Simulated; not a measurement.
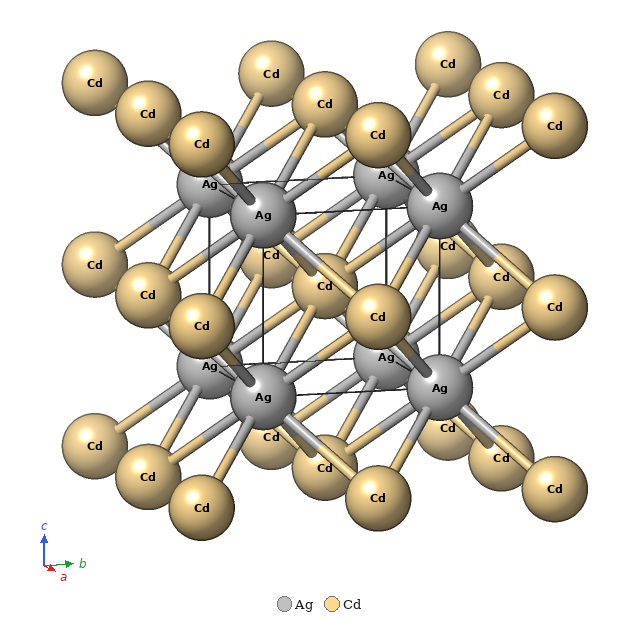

Ball-and-stick drawing of the structure, looking slightly off an axis. The lines enclose the conventional unit cell; boundary atoms appear with their images. Outside the box, the atoms bonded to those within are drawn. Cell: a = 3.30 Å, b = 3.30 Å, c = 3.30 Å, α = 90.00°, β = 90.00°, γ = 90.00°.

The model is a structure as deposited in the Crystallography Open Database, scaled to 97.0 % of the listed volume; its atoms and cell weren't optimised. The program was used for an electronic-structure calculation on it.

**What is this?**

The solid is CdAg. The space group is Pm-3m (No. 221); the lattice is primitive cubic. Structure type: caesium chloride (CsCl, B2) type. One cell contains 1 Cd, 1 Ag, 2 atoms in all. Around each Ag lie eight Cd in a cubic arrangement at about 2.9 Å. About every Cd there are eight Ag in a cubic arrangement at about 2.9 Å. The bonds build a three-dimensional framework.

All computed values are from the program, DFT, PAW plane waves, PBE0, spin-orbit. Settings: wavefunction cutoff 420 eV, Brillouin-zone sampling on a 3×3×3 mesh, Gaussian smearing of 0.034 eV, no moments seeded, so the run stays non-magnetic, spinor wavefunctions.

**How large a gap does the method give, if there is one?**

No gap: in this calculation bands cross the Fermi level.

**Give the Bader charge of each element.**

Cd +0.26 e; Ag -0.26 e.

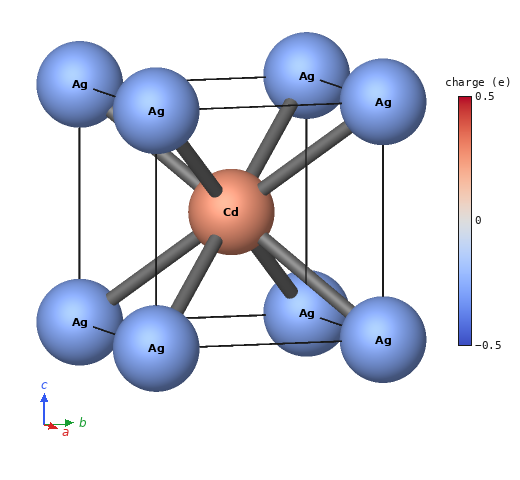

The atoms coloured by those charges. The run's cell of 2 atoms is drawn.

**Can this geometry be taken as optimised?**

No. All forces vanish to within 0.01 eV/Å. The pressure is 6.1 GPa, so the cell would expand.

Cost: the run behind this (2 atoms in its input) took 23 s of wall time on 2 threads (processor not recorded). The program was a development build.
